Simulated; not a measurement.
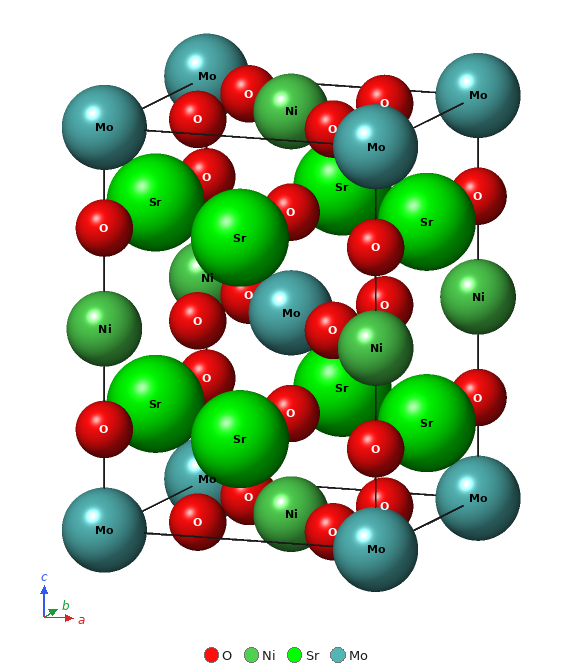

Shown here is a spheres-only view of the crystal, taken slightly off an axis. The cell (the run's own, in a reduced setting) is drawn as a box.

```
CELL_PARAMETERS angstrom
-3.91179 0.00000 -3.91179
-3.91179 0.00000 3.91179
0.00000 7.82358 0.00000
ATOMIC_POSITIONS crystal
O 0.75000 0.75000 0.00000
O 0.25000 0.25000 0.50000
O 0.00000 0.00000 0.25000
O 0.50000 0.50000 0.75000
O 0.25000 0.25000 0.00000
O 0.75000 0.75000 0.50000
O 0.50000 0.50000 0.25000
O 0.00000 0.00000 0.75000
O 0.75000 0.25000 0.00000
O 0.25000 0.75000 0.50000
O 0.25000 0.75000 0.00000
O 0.75000 0.25000 0.50000
Ni 0.50000 0.50000 0.00000
Ni 0.00000 0.00000 0.50000
Sr 0.50000 0.00000 0.25000
Sr 0.00000 0.50000 0.75000
Sr 0.00000 0.50000 0.25000
Sr 0.50000 0.00000 0.75000
Mo 0.00000 0.00000 0.00000
Mo 0.50000 0.50000 0.50000
```

Computational set-up: DFT, PAW plane waves, PBE+U, a basis cut at 420 eV, k-points about 0.38 Å⁻¹ apart, Fermi-Dirac smearing of 0.1 eV, U = 7.71 eV and J = 0.88 eV on Ni d, collinear spins. The state is antiferromagnetic.

State the Bader charges by element.

Answer. Sr +1.61 e; Ni +1.36 e; Mo +2.63 e; O -1.20 e.

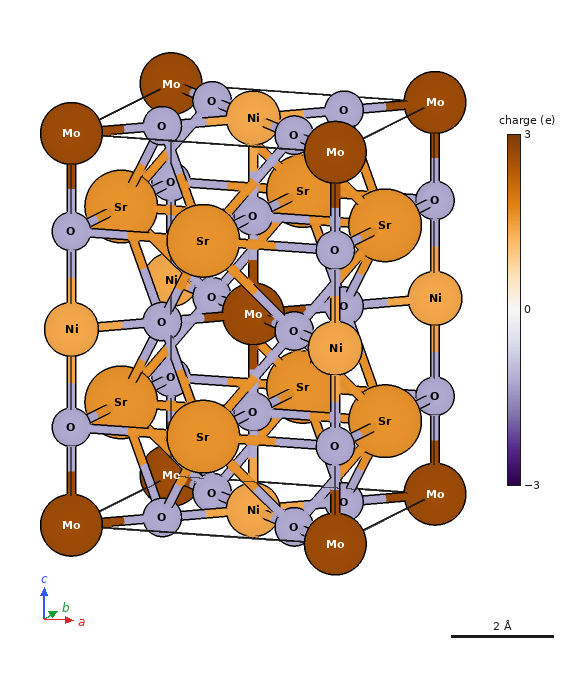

The atoms coloured by those charges.

Note that this is a structure as deposited in the Crystallography Open Database, scaled to 97.9 % of the listed volume, and that it hasn't been relaxed. It was run through an electronic-structure code as a DFT input.

At this level of theory the cell isn't at rest (compressed, at 5 GPa and force components up to 2.4 eV/Å), so its distances can differ from those at equilibrium, the more so the softer the solid, and its magnetic state may change on relaxation.

Timing: the run behind this (20 atoms in its input) took 96 s of wall time on 4 threads (processor not recorded). The program was a development build.
